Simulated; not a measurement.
**Geometry relaxation, with input and output: MgF2**

The run: geometry relaxation of MgF2 (P4₂/mnm, 6 atoms in the cell). Method and program: DFT r2SCAN, scalar-relativistic, plane waves, PAW, no spin polarisation.

The structure derives from an entry of the Crystallography Open Database. Figures and captions count atoms from 1; the log counts them from 0 in places.

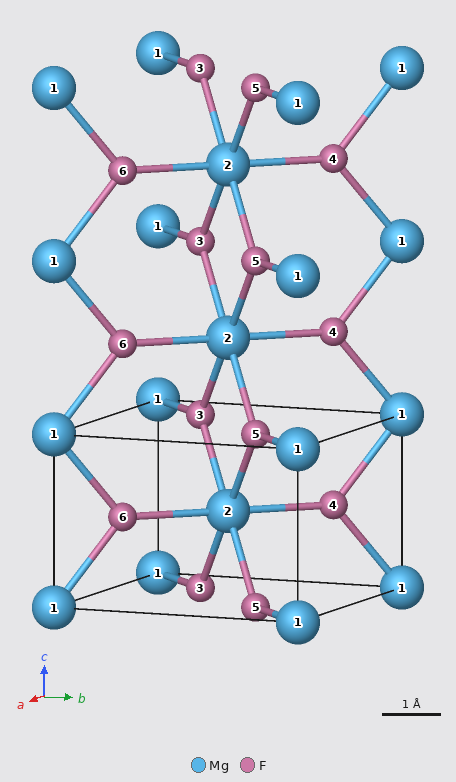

**Figure 1.** The starting structure (ball-and-stick view of the cell of the calculation, repeated 1 × 1 × 3, seen slightly off an axis; atoms are numbered from 1 in the order of the input).

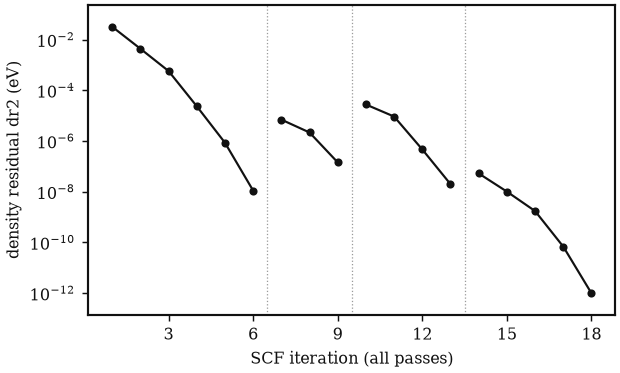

**Figure 2.** Convergence of the self-consistent field: density residual dr2 against the SCF iteration. The dotted lines part the SCF passes of the relaxation: geometry steps, rejected trials and re-solves on a re-selected basis. The passes take 6, 3, 4 and 5 iterations.

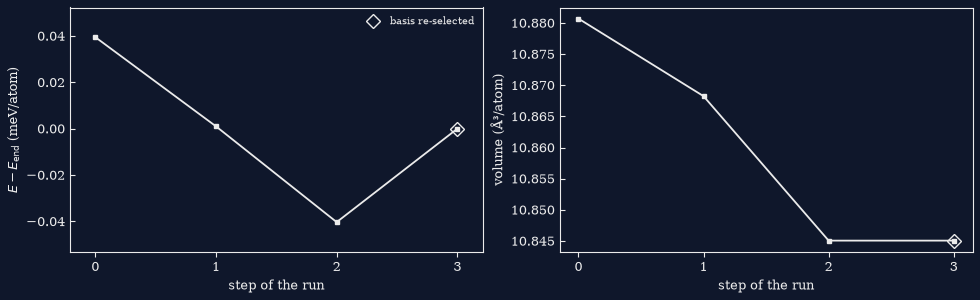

**Figure 3.** Progress of the relaxation, step by step (the first geometry is step 0 here and step 1 in the log). After 2 geometry steps the energy has fallen by 0.1 meV per atom. The largest force component goes from 0.0025 to 0.0004 eV/Å. The pressure goes from −0.35 to 0.01 GPa. The atoms keep their places relative to the cell (all moves are under 0.005 Å). The volume changes by −0.3 %, with a = b 4.625 → 4.622 Å (−0.1 %), c 3.052 → 3.046 Å (−0.2 %). The space group stays P4_2/mnm (No. 136). A last SCF at the same geometry on a re-selected plane-wave basis shifts the energy by +0.0 meV per atom. (Atoms are counted from 1 in the order of the input.)

These pictures come from the run below.

## Input
```yaml
crystal:
  lattice:
    - [4.625, 0.0, 0.0]
    - [0.0, 4.625, 0.0]
    - [0.0, 0.0, 3.052]
  atoms:
    - { symbol: Mg, position: [0.0, 0.0, 0.0] }
    - { symbol: Mg, position: [0.5, 0.5, 0.5] }
    - { symbol: F, position: [0.303, 0.303, 0.0] }
    - { symbol: F, position: [0.197, 0.803, 0.5] }
    - { symbol: F, position: [0.697, 0.697, 0.0] }
    - { symbol: F, position: [0.803, 0.197, 0.5] }
basis:
  ecutwfc: 500
kpoints:
  mp_grid: { grid: [6, 6, 8] }
hamiltonian:
  xc: r2scan
scf:
  occupations: { method: gaussian, width: 0.02 }
output:
  forces: true
  stress: true
  eigenvalues: true
relax:
  adjacent_minimum: "off"
  f_tol: 0.005
  max_steps: 80
  cell: { stress_tol: 0.05 }
```

Launch command:
```bash
dft run input.yaml --threads 2 --pin off --max-ram 5120MiB --backend cpu --events-out ev --progress --plain --runs-dir out
```

## The program's output
```
Engine: dft, aarch64-unknown-linux-gnu
Pseudopotentials: kind: paw
Pseudopotential: Mg, paw, valence charge 10, recommended cutoff 500 eV (meta_gga), Mg.paw
Pseudopotential: F, paw, valence charge 7, recommended cutoff 500 eV (meta_gga), F.paw
Functional definition: r2SCAN
  parameter k0 = 0.174
  parameter k1 = 0.065
  parameter a1 = 4.9479
  exchange = r2scan_x(k0 = k0, k1 = k1, a1 = a1)
  correlation = r2scan_c
Crystal: 6 atoms, lattice volume = 65.284 Å³
Basis set: ecut = 500 eV, 1679 PW (Γ), exchange–correlation on 144×144×96 points (64 copies of the dense FFT grid, shifted against one another)
Bands: 30, of which v1, the nominal top of the filled ones, is band 24 counted from 1 (23 counted from 0)
Symmetry: 16 space group operations
Space group: P42/mnm (ITA 136), of the structure as read, at distance tolerance 4.0e-5 Å
k-points: 50 of 288
Non-local potential: Mg, projectors of the file, l = 0: 3, l = 1: 2, l = 2: 1
Non-local potential: F, projectors of the file, l = 0: 2, l = 1: 2, l = 2: 1
PAW form: soft (Blöchl's): semilocal exchange-correlation on the pseudo side does not see the compensation charge
PAW frozen core: Mg, regenerated for the run's functional (the file was generated under x = pbe(κ = 0.804, μ = 0.2195149727645171), c = pbe(β = 0.06672455060314922))
PAW frozen core: F, regenerated for the run's functional (the file was generated under x = pbe(κ = 0.804, μ = 0.2195149727645171), c = pbe(β = 0.06672455060314922))
PAW one-centre angular grid: Mg, 302 points (default); XC on 224 Gauss nodes
PAW one-centre angular grid: F, 302 points (default); XC on 160 Gauss nodes
Initial density: superposition of atomic densities (neutral atoms: chi_scale 0, normalization atom), corrected by the library's trained network
Initial wavefunctions: pseudopotential atomic-orbital guess
Functional: x = r2scan, c = r2scan; τ floored in thin density (d = 2e-4 eV/Å³)
SCF iter   1: F=—  HF=-7103.123194 eV  |F-HF|=—  |Δ(HF+E_count)|=         —  Δρ=8.85e-3  dr2=3.26e-2  dr2_τ=1.43e-1  ethr=1.77e-3  ⟨swp⟩=6.1  Hψ=7114  notcnv=0
preconditioner: auto → Resta (q_TF=auto, 2.592 Å⁻¹)  ε∞=2.5  [insulator: Δε(μ)=8.206 eV  Ē_g=21.298 eV  σ=0.020 eV  W_gap=1.00  n_scr=18 (ndim 8)  ℏωp=26.0 eV  f_vac=0.092  D(μ)=0.00/eV (n_scr^D=0)  ε∞_Penn≈2.5]
SCF iter   2: F=—  HF=-7103.246549 eV  |F-HF|=—  |Δ(HF+E_count)|=   1.23e-1  Δρ=4.04e-3  dr2=4.42e-3  dr2_τ=8.37e-4  ethr=6.79e-5  ⟨swp⟩=3.0  Hψ=3422  notcnv=0  defer=89
SCF iter   3: F=—  HF=-7103.246766 eV  |F-HF|=—  |Δ(HF+E_count)|=   2.18e-4  Δρ=1.18e-3  dr2=5.83e-4  dr2_τ=7.25e-5  ethr=9.21e-6  ⟨swp⟩=3.0  Hψ=2153  notcnv=0  defer=89
SCF iter   4: F=—  HF=-7103.246707 eV  |F-HF|=—  |Δ(HF+E_count)|=   5.89e-5  Δρ=3.19e-4  dr2=2.38e-5  dr2_τ=5.01e-6  ethr=1.21e-6  ⟨swp⟩=2.2  Hψ=2018  notcnv=0  defer=89
SCF iter   5: F=—  HF=-7103.246705 eV  |F-HF|=—  |Δ(HF+E_count)|=   2.28e-6  Δρ=5.45e-5  dr2=8.67e-7  dr2_τ=3.32e-7  ethr=4.96e-8  ⟨swp⟩=2.0  Hψ=2083  notcnv=0  defer=89
SCF iter   6: F=-7103.246706 eV  HF=-7103.246706 eV  |F-HF|=1.53e-8  |Δ(HF+E_count)|=   9.18e-7  Δρ=8.16e-6  dr2=1.12e-8  dr2_τ=6.37e-9  ethr=2.08e-10  ⟨swp⟩=9.7  Hψ=6847  notcnv=0
SCF 1 converged in 6 iterations: F = -7103.246706 eV  dr2 = 1.12e-8
  greatest PAW one-centre occupation: 1.000 electrons in one spin orbital (limit 2), on the Mg atom at site 1 (counted from 0), in its partial waves of l = 0
relax step   1: F+E_penalty+E_count = -7103.24670586 eV  Δ(F+E_penalty+E_count) = +0.000e0 eV  max|allowed force component| = 2.479e-3 eV/Å  Δτ_max = 0.0000 Å  P = -0.351 GPa  Ω = 65.284 Å³  (6 SCF iters, dr2 threshold 1.00e-7 eV, accepted)
Crystal: 6 atoms, lattice volume = 65.209 Å³
Initial density: handed on by an earlier stage of this run
Initial wavefunctions: those handed on with the density
iter 1 solved again at ethr=1.58e-8 eV; its pass at ethr=3.10e-3 eV (dr2=7.57e-6 eV) is discarded
SCF iter   1: F=—  HF=-7103.246899 eV  |F-HF|=—  |Δ(HF+E_count)|=         —  Δρ=1.10e-4  dr2=7.05e-6  dr2_τ=6.85e-5  ethr=1.58e-8  ⟨swp⟩=2.0  Hψ=7082  notcnv=0
preconditioner: auto → Resta (q_TF=auto, 2.592 Å⁻¹)  ε∞=2.5  [insulator: Δε(μ)=8.056 eV  Ē_g=21.090 eV  σ=0.020 eV  W_gap=1.00  n_scr=18 (ndim 8)  ℏωp=26.0 eV  f_vac=0.099  D(μ)=0.00/eV (n_scr^D=0)  ε∞_Penn≈2.5]
SCF iter   2: F=—  HF=-7103.246937 eV  |F-HF|=—  |Δ(HF+E_count)|=   3.80e-5  Δρ=5.74e-5  dr2=2.19e-6  dr2_τ=1.31e-7  ethr=1.47e-8  ⟨swp⟩=2.0  Hψ=2600  notcnv=0
SCF iter   3: F=-7103.246937 eV  HF=-7103.246937 eV  |F-HF|=3.32e-9  |Δ(HF+E_count)|=   2.44e-7  Δρ=1.25e-5  dr2=1.45e-7  dr2_τ=6.82e-9  ethr=1.25e-9  ⟨swp⟩=3.1  Hψ=5946  notcnv=0
SCF 2 converged in 3 iterations: F = -7103.246937 eV  dr2 = 1.45e-7
relax step   2: F+E_penalty+E_count = -7103.24693705 eV  Δ(F+E_penalty+E_count) = -2.312e-4 eV  max|allowed force component| = 3.255e-3 eV/Å  Δτ_max = 0.0003 Å  P = -0.230 GPa  Ω = 65.209 Å³  energy of the carried Pulay correction = +7.394e-5 eV  (3 SCF iters, dr2 threshold 6.00e-7 eV, accepted)
Crystal: 6 atoms, lattice volume = 65.070 Å³
iter 1 solved again at ethr=6.18e-8 eV; its pass at ethr=3.10e-3 eV (dr2=2.97e-5 eV) is discarded
SCF iter   1: F=—  HF=-7103.247079 eV  |F-HF|=—  |Δ(HF+E_count)|=         —  Δρ=1.86e-4  dr2=2.78e-5  dr2_τ=1.35e-4  ethr=6.18e-8  ⟨swp⟩=2.0  Hψ=7081  notcnv=0
preconditioner: auto → Resta (q_TF=auto, 2.593 Å⁻¹)  ε∞=2.5  [insulator: Δε(μ)=8.073 eV  Ē_g=21.115 eV  σ=0.020 eV  W_gap=1.00  n_scr=18 (ndim 8)  ℏωp=26.0 eV  f_vac=0.096  D(μ)=0.00/eV (n_scr^D=0)  ε∞_Penn≈2.5]
SCF iter   2: F=—  HF=-7103.247186 eV  |F-HF|=—  |Δ(HF+E_count)|=   1.07e-4  Δρ=1.03e-4  dr2=9.31e-6  dr2_τ=3.41e-7  ethr=5.80e-8  ⟨swp⟩=2.0  Hψ=2830  notcnv=0
SCF iter   3: F=—  HF=-7103.247185 eV  |F-HF|=—  |Δ(HF+E_count)|=   1.49e-6  Δρ=2.07e-5  dr2=4.69e-7  dr2_τ=1.48e-8  ethr=1.94e-8  ⟨swp⟩=2.4  Hψ=2705  notcnv=0
SCF iter   4: F=-7103.247185 eV  HF=-7103.247185 eV  |F-HF|=2.89e-9  |Δ(HF+E_count)|=  9.09e-12  Δρ=7.54e-6  dr2=2.01e-8  dr2_τ=2.88e-9  ethr=5.10e-10  ⟨swp⟩=5.0  Hψ=5990  notcnv=0
SCF 3 converged in 4 iterations: F = -7103.247185 eV  dr2 = 2.01e-8
  greatest PAW one-centre occupation: 1.000 electrons in one spin orbital (limit 2), on the Mg atom at site 0 (counted from 0), in its partial waves of l = 0
relax step   3: F+E_penalty+E_count = -7103.24718480 eV  Δ(F+E_penalty+E_count) = -2.478e-4 eV  max|allowed force component| = 4.325e-4 eV/Å  Δτ_max = 0.0000 Å  P = +0.001 GPa  Ω = 65.070 Å³  energy of the carried Pulay correction = +2.109e-4 eV  (4 SCF iters, dr2 threshold 2.45e-7 eV, accepted)
Initial wavefunctions: pseudopotential atomic-orbital guess (no wavefunctions were taken with the density)
iter 1 solved again at ethr=4.68e-8 eV; its pass at ethr=3.10e-3 eV (dr2=2.24e-5 eV) is discarded
SCF iter   1: F=—  HF=-7103.246943 eV  |F-HF|=—  |Δ(HF+E_count)|=         —  Δρ=2.20e-5  dr2=5.31e-8  dr2_τ=7.44e-8  ethr=4.68e-8  ⟨swp⟩=3.6  Hψ=11075  notcnv=0
preconditioner: auto → Resta (q_TF=auto, 2.593 Å⁻¹)  ε∞=2.5  [insulator: Δε(μ)=8.071 eV  Ē_g=21.111 eV  σ=0.020 eV  W_gap=1.00  n_scr=18 (ndim 8)  ℏωp=26.0 eV  f_vac=0.099  D(μ)=0.00/eV (n_scr^D=0)  ε∞_Penn≈2.5]
SCF iter   2: F=—  HF=-7103.246943 eV  |F-HF|=—  |Δ(HF+E_count)|=   1.67e-8  Δρ=9.58e-6  dr2=1.02e-8  dr2_τ=9.41e-9  ethr=1.11e-10  ⟨swp⟩=2.3  Hψ=2484  notcnv=0
SCF iter   3: F=—  HF=-7103.246943 eV  |F-HF|=—  |Δ(HF+E_count)|=   9.63e-9  Δρ=3.66e-6  dr2=1.74e-9  dr2_τ=1.58e-9  ethr=2.13e-11  ⟨swp⟩=2.1  Hψ=2294  notcnv=0
SCF iter   4: F=—  HF=-7103.246943 eV  |F-HF|=—  |Δ(HF+E_count)|=   1.67e-9  Δρ=2.92e-7  dr2=6.90e-11  dr2_τ=4.32e-12  ethr=3.62e-12  ⟨swp⟩=2.5  Hψ=2156  notcnv=0
SCF iter   5: F=-7103.246943 eV  HF=-7103.246943 eV  |F-HF|=1.82e-12  |Δ(HF+E_count)|=  2.64e-11  Δρ=5.12e-8  dr2=9.95e-13  dr2_τ=9.05e-14  ethr=1.00e-12  ⟨swp⟩=4.0  Hψ=4682  notcnv=0
SCF 4 converged in 5 iterations: F = -7103.246943 eV  dr2 = 9.95e-13
relax step   4: F+E_penalty+E_count = -7103.24694282 eV  Δ(F+E_penalty+E_count) = +2.420e-4 eV  max|allowed force component| = 4.018e-4 eV/Å  Δτ_max = 0.0000 Å  P = +0.005 GPa  Ω = 65.070 Å³  stress off target by 6.37e-3 GPa  SCF on the basis re-selected at this cell (its energy is not comparable with the rows above)  (5 SCF iters)
basis re-selected at this cell: Δ(F+E_penalty+E_count) = +2.420e-4 eV, ΔP = +0.004 GPa vs the last step (what re-selecting the basis moved, of the pressure what is left beyond the Pulay correction that the steps carried, after the strain that the cell walked since its last selection, with what the two solves' SCF thresholds leave and, on support functions, any second-order correction that the steps lacked; it is no measure of the basis error at this ecutwfc). This SCF's stress stands 6.37e-3 GPa from its target on what of the cell is left free (relax.cell.stress_tol is 5.00e-2 GPa) and its largest allowed force component is 4.02e-4 eV/Å (relax.f_tol is 5.00e-3 eV/Å): within both
SCF converged after 5 iterations
Free energy (F): -7103.246943 eV
Harris-Foulkes:  -7103.246943 eV  (|F-HF|=1.82e-12)
Internal energy: -7103.246943 eV  (E = F + TS)
E sigma→0 (E₀):  -7103.246943 eV
Fermi energy:    5.842732 eV
--- Per-component energies (eV) ---
  E_band       = -875.835811
  E_kinetic    = 992.779862
  E_local      = -5312.037024  (includes V_loc(G=0)·N_el)
  E_nonlocal   = 482.007007
  E_hartree    = 1918.240880
  E_xc         = -375.346999
  E_vxc        = -549.861246  (∫ρ·V_xc dr)
  E_paw        = -1405.697848  (= ΣΔE_a)
  E_vpaw       = -365.237754  (= ΣTr[D̂ρ^β])
  E_aug_tail   = 0.004270  (compensation charges beyond the density's cutoff)
  E_vtau       = 40.027335  (kinetic-family band-sum trace: ∫τ·v_τ [+ j·A + Jᵃ·Aᵃ] dr)
  E_ewald      = -3403.019109
  E_core_change = -0.177982  (= ΣΔE_core)
  E_smearing   = -0.000000  (= −TS)
  E_closure    = -0.000000  (closes the sum)
  Σ components = -7103.246943   (vs F -7103.246943, Δ=0.00e0)
--- Forces (eV/Å), atoms counted from 1 ---
  atom   1  Mg     0.00000000    -0.00000000     0.00000000
  atom   2  Mg     0.00000000     0.00000000     0.00000000
  atom   3  F      0.00040177     0.00040177     0.00000000
  atom   4  F     -0.00040177     0.00040177     0.00000000
  atom   5  F     -0.00040177    -0.00040177     0.00000000
  atom   6  F      0.00040177    -0.00040177     0.00000000
  max |Σ_I F_I| component: 4.34e-19 eV/Å
--- Stress (GPa, compression-positive) ---
        0.006372       0.000000       0.000000
        0.000000       0.006372       0.000000
        0.000000       0.000000       0.003425
  P = ⅓ Tr σ = 0.0054 GPa (0.054 kbar)
--- Band table (eV; the first three rows and the last of 50) ---
  k-point 0: bands = ["-71.3959", "-71.3950", "-36.5325", "-36.5325", "-36.5030", "-36.5030", "-36.4991", "-36.4954", "-20.0567", "-19.2440", "-19.2440", "-19.1858", "-2.2215", "-0.7055", "-0.2711", "-0.2711", "-0.0821", "-0.0567", "0.5871", "0.5871", "1.0958", "1.4909", "1.4909", "1.8073", "9.8782", "15.1265", "15.1265", "16.6718", "17.2493", "18.9815"]
  k-point 1: bands = ["-71.3955", "-71.3947", "-36.5305", "-36.5305", "-36.5057", "-36.5029", "-36.5029", "-36.5023", "-19.9994", "-19.2359", "-19.2359", "-19.1914", "-2.1233", "-0.5997", "-0.2281", "-0.2231", "-0.2231", "-0.1108", "0.4536", "0.4536", "0.8127", "1.4380", "1.4380", "1.7306", "10.3442", "15.4887", "15.4887", "16.8816", "17.2803", "18.9291"]
  k-point 2: bands = ["-71.3947", "-71.3940", "-36.5255", "-36.5255", "-36.5217", "-36.5192", "-36.5029", "-36.5029", "-19.8452", "-19.2205", "-19.2165", "-19.2165", "-1.8548", "-0.5375", "-0.3013", "-0.2998", "-0.1497", "-0.1497", "0.2018", "0.2132", "0.2132", "1.2880", "1.2880", "1.5001", "11.5304", "16.3996", "16.3996", "16.9806", "17.4000", "18.8778"]
  k-point 49: bands = ["-71.3933", "-71.3933", "-36.5434", "-36.5434", "-36.5176", "-36.5176", "-36.5039", "-36.5039", "-19.3951", "-19.3951", "-19.2300", "-19.2300", "-1.9114", "-1.9114", "-1.2117", "-1.2117", "0.3527", "0.3527", "0.4316", "0.4316", "1.1849", "1.1849", "1.3285", "1.3285", "16.1186", "16.1186", "16.4356", "16.4356", "17.5180", "17.5180"]
--- Relaxed structure (3 steps of the walk, 3 accepted, 1 SCFs on fresh bases) ---
  F+E_penalty+E_count = -7103.24694282 eV   max|allowed force component| = 4.018e-4 eV/Å   (the final SCF, on the basis selected at the relaxed cell)
  cell:  # Å, volume = 65.0703 Å³
    - [4.6218785497422346, 0.0, 0.0]
    - [0.0, 4.6218785497422346, 0.0]
    - [0.0, 0.0, 3.046110170427053]
  atoms:
    - { symbol: Mg, position: [1.8314225886579475e-21, -1.2209483924386324e-21, 0.0] }
    - { symbol: Mg, position: [0.5, 0.5, 0.5] }
    - { symbol: F, position: [0.30294374173205163, 0.30294374173205163, 0.0] }
    - { symbol: F, position: [0.1970562582679484, 0.8029437417320517, 0.5] }
    - { symbol: F, position: [0.6970562582679485, 0.6970562582679485, 0.0] }
    - { symbol: F, position: [0.8029437417320517, 0.1970562582679484, 0.5] }
```

## Trajectory as extended XYZ (Å, eV, eV/Å), 4 frames, from step=1 to step=4
```
6
Lattice="4.6250 0.0000 0.0000 0.0000 4.6250 0.0000 0.0000 0.0000 3.0520" Properties=species:S:1:pos:R:3:forces:R:3 step=1 energy=-7103.24671 pressure_GPa=-0.35
Mg    0.0000    0.0000    0.0000    0.0000   0.0000   0.0000
Mg    2.3125    2.3125    1.5260    0.0000   0.0000   0.0000
F     1.4014    1.4014    0.0000    0.0025   0.0025   0.0000
F     0.9111    3.7139    1.5260   -0.0025   0.0025   0.0000
F     3.2236    3.2236    0.0000   -0.0025  -0.0025   0.0000
F     3.7139    0.9111    1.5260    0.0025  -0.0025   0.0000
6
Lattice="4.6242 0.0000 0.0000 0.0000 4.6242 0.0000 0.0000 0.0000 3.0496" Properties=species:S:1:pos:R:3:forces:R:3 step=2 energy=-7103.24694 pressure_GPa=-0.23
Mg    0.0000    0.0000    0.0000    0.0000   0.0000   0.0000
Mg    2.3121    2.3121    1.5248    0.0000   0.0000   0.0000
F     1.4009    1.4009    0.0000    0.0033   0.0033   0.0000
F     0.9112    3.7130    1.5248   -0.0033   0.0033   0.0000
F     3.2233    3.2233    0.0000   -0.0033  -0.0033   0.0000
F     3.7130    0.9112    1.5248    0.0033  -0.0033   0.0000
6
Lattice="4.6219 0.0000 0.0000 0.0000 4.6219 0.0000 0.0000 0.0000 3.0461" Properties=species:S:1:pos:R:3:forces:R:3 step=3 energy=-7103.24719 pressure_GPa=0.00
Mg    0.0000    0.0000    0.0000    0.0000   0.0000   0.0000
Mg    2.3109    2.3109    1.5231    0.0000   0.0000   0.0000
F     1.4002    1.4002    0.0000    0.0004   0.0004   0.0000
F     0.9108    3.7111    1.5231   -0.0004   0.0004   0.0000
F     3.2217    3.2217    0.0000   -0.0004  -0.0004   0.0000
F     3.7111    0.9108    1.5231    0.0004  -0.0004   0.0000
6
Lattice="4.6219 0.0000 0.0000 0.0000 4.6219 0.0000 0.0000 0.0000 3.0461" Properties=species:S:1:pos:R:3:forces:R:3 step=4 energy=-7103.24694 pressure_GPa=0.01
Mg    0.0000    0.0000    0.0000    0.0000   0.0000   0.0000
Mg    2.3109    2.3109    1.5231    0.0000   0.0000   0.0000
F     1.4002    1.4002    0.0000    0.0004   0.0004   0.0000
F     0.9108    3.7111    1.5231   -0.0004   0.0004   0.0000
F     3.2217    3.2217    0.0000   -0.0004  -0.0004   0.0000
F     3.7111    0.9108    1.5231    0.0004  -0.0004   0.0000
```

## Key numbers

```csv
quantity,value
outcome,converged
space group (tolerance 0.01 Å),P4₂/mnm (136)
electrons treated,48
free energy,−7103.2469 eV
Fermi energy,5.843 eV
gap on the k-point mesh,8.07 eV
pressure,0.01 GPa
final volume,65.07 Å³
largest force (length of the vector) at the end,0.001 eV/Å
final cell,"a = 4.622 Å, b = 4.622 Å, c = 3.046 Å, α = 90.00°, β = 90.00°, γ = 90.00°"
hardware,"2 threads of Arm Neoverse V1, 24 GiB of memory available, shared host"
wall time,25 s (CPU time 49 s)
peak memory,0.53 GiB
```
